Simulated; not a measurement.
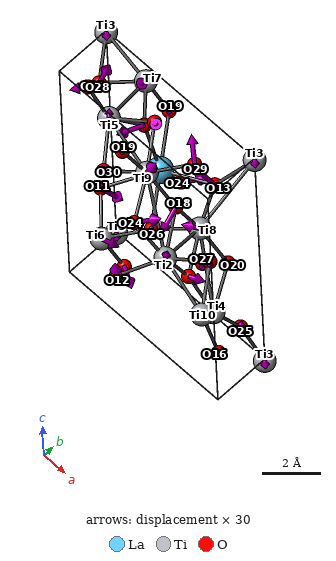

A relaxation of a defect cell of composition LaTi9O20 (cell charge −1). The starting structure is drawn; purple arrows show the displacements, 30 times their true length.

The picture is a ball-and-stick view of the cell of the calculation, seen slightly off an axis.

All numbers below come from an electronic-structure code, DFT PBEsol, scalar-relativistic, plane waves, PAW. Set-up: plane-wave cutoff 420 eV; k-point mesh 2 × 2 × 2; occupations gaussian; smearing width 0.02 eV; mesh shifted by (0.5, 0.5, 0.5); no spin polarisation; atoms relaxed in a fixed cell; force threshold 0.03 eV/Å; at most 40 steps.

What happened in the run?

Answer. Over 5 geometry steps the energy falls by 83.1 meV per cell of the calculation. Largest force component: 0.67 eV/Å at the start, 0.028 eV/Å at the end. The largest moves, 0.042 Å, are those of O atoms. Largest moves by element: O 0.042 Å, Ti 0.025 Å. La stays in place. The lattice vectors keep their values. Near-neighbour distances that change, for instance: O–Ti 2.047 → 2.002 Å, Ti–Ti 2.905 → 2.879 Å, O–Ti 1.991 → 2.011 Å, O–Ti 1.860 → 1.842 Å. The run took 27 s on 8 threads of Arm Neoverse V1, on a shared host, peak memory 1.1 GiB.

Limits of the set-up: the periodic images lie only 7.6 Å apart, so the values are limited by the cell's size; the cell is charged, on a uniform background, and energies carry no finite-size correction.
